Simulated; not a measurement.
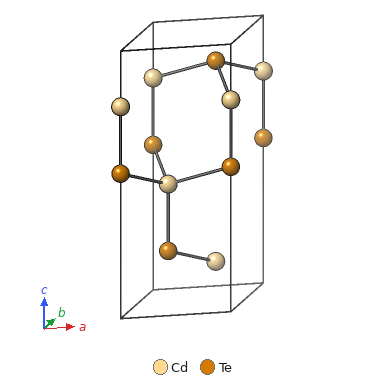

System: CdTe, space group F-43m (No. 216). The picture shows the cell.

Structure:
```yaml
crystal:
  lattice:
    - [3.30869, -3.30869, 0.00000]
    - [3.30869, 0.00000, -3.30869]
    - [6.61737, 6.61737, 6.61737]
  atoms:
    - { symbol: Cd, position: [0.66667, 0.66667, 0.12503] }
    - { symbol: Cd, position: [0.00000, 0.00000, 0.79170] }
    - { symbol: Cd, position: [0.33333, 0.33333, 0.45837] }
    - { symbol: Te, position: [0.66667, 0.66667, 0.87503] }
    - { symbol: Te, position: [0.00000, 0.00000, 0.54170] }
    - { symbol: Te, position: [0.33333, 0.33333, 0.20837] }
```

Calculation: rigid slide of a crystal across a plane by tilting cell vector c, one fault a cell, unrelaxed, by plane-wave density functional theory with PAW datasets, free energies less that of the undisturbed cell; scalar-relativistic. Level: PBE, no spin polarisation.

wave cutoff 420 eV; k mesh 8×8×3; occupations Gaussian; smearing width 0.05 eV; k shift (0, 0, 0) (mesh steps); start relaxed; height of the cut 0 (fraction of cell vector c); slip vector (1, 1) (multiples of cell vectors a and b).

Predict the fault energy against slip. The slip takes the values 0.0000, 0.0833, 0.1667, 0.2500, 0.3333, 0.4167, 0.5000, 0.5833, 0.6667, 0.8333.

The highest fault energy among the points, a lower bound to the barrier to rigid slip along this vector, is 649 mJ/m² at slip 0.333; a local minimum of 462 mJ/m² at slip 0.583 lies on this line, which needn't make it a metastable fault. The spacing at cut is 2.87 Å.

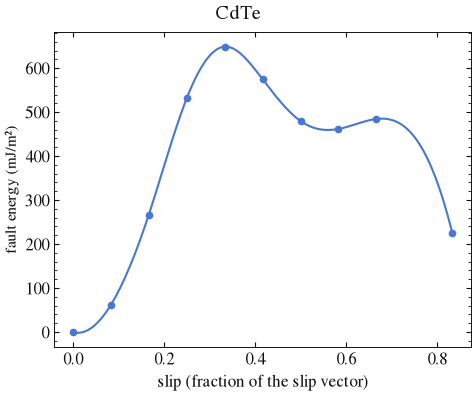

Limits of the calculation: odd k mesh can miss points on the zone edge.

Run times: 10 of the runs behind this (PBE single point; inputs of 6 atoms) took 16 to 47 s of wall time each (median 44 s), on 2 threads of AMD EPYC 7R43 (Zen 3). Launch command: `dft run input.yaml --threads 2 --pin off --max-ram 5120MiB --backend cpu --events-out ev --progress --plain --runs-dir out`. The hosts were shared, and the program was a development build.
